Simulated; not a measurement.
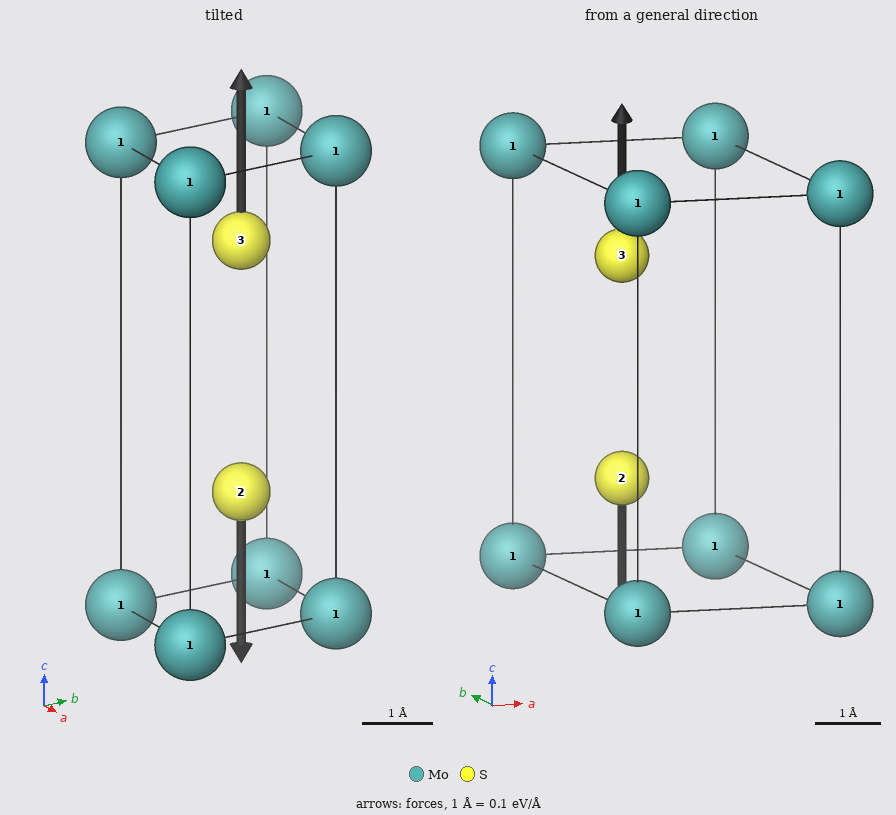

The image is a spheres-only drawing of a crystal, viewed slightly off an axis and from a general direction. Lines trace the edges of the simulation cell. The arrows are the computed forces on the atoms.

System: MoS2. Level of theory and settings: DFT, r2SCANh, plane waves, PAW, a basis cut at 500 eV, k-point mesh 6×6×4, no spin polarisation.

Q: Is this an equilibrium geometry?

A: No. The atoms still feel forces of up to about 0.21 eV/Å, far above a usual threshold of 0.01 to 0.03 eV/Å.

Q: Find the atom with the largest force.

A: S2 and S3, about 0.21 eV/Å.

The structure was taken from a structure listed in the Materials Project. Earlier steps of the study may have refined or changed the cell and positions. It went into a calculation with the program.

Cost: a run of the r2SCANh single point behind this (3 atoms in its input) took 76 s on 2 threads of Arm Neoverse V1, with a peak memory of 1.8 GiB. The host was shared with other jobs. The program was a development build.
